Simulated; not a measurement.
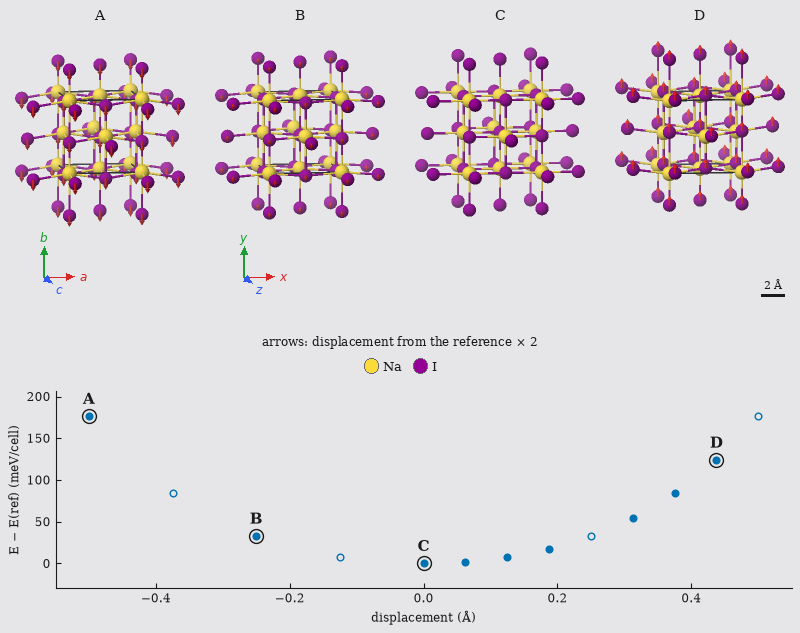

A scan of solid NaI (Fm-3m): the whole I sublattice is shifted rigidly, along Cartesian [0 1 0], all else fixed. The lettered frames are marked on the plot. Hollow markers are points alike by symmetry, not computed again. A ball-and-stick model of the conventional cell (4 times the calculation's cell), seen along the c axis, with a slight tilt. Red arrows: displacements from the reference. Lengths and directions refer to the drawn axes.

The calculation used an electronic-structure code, DFT r2SCAN, scalar-relativistic, plane waves, PAW. (plane-wave cutoff 500 eV; k-point mesh 6 × 6 × 6; occupations gaussian; smearing width 0.05 eV; no spin polarisation). Energies (free energies at the smearing named) are counted from the cell as listed in its source, which wasn't relaxed.

Q: What does the scan show?

A: The lowest computed point lies at the displacement 0.00 Å (0.0 meV/cell). A fit over the points gives a curvature at zero of about 0.96 eV/Å² per cell. The well is symmetric. At the highest point the shortest interatomic distance is 2.74 Å, against 3.24 Å in the reference. The distortion takes the space group from Fm-3m to I4mm.

Run times: 9 of the runs behind this (r2SCAN single point; inputs of 2 atoms) took 4.4 to 13 s of wall time each (median 10 s), on one thread of Arm Neoverse V1. Launch command: `dft run input.yaml --threads 1 --pin off --max-ram 2560MiB --backend cpu --events-out ev --progress --plain --runs-dir out`. The hosts were shared, and the program was a development build.
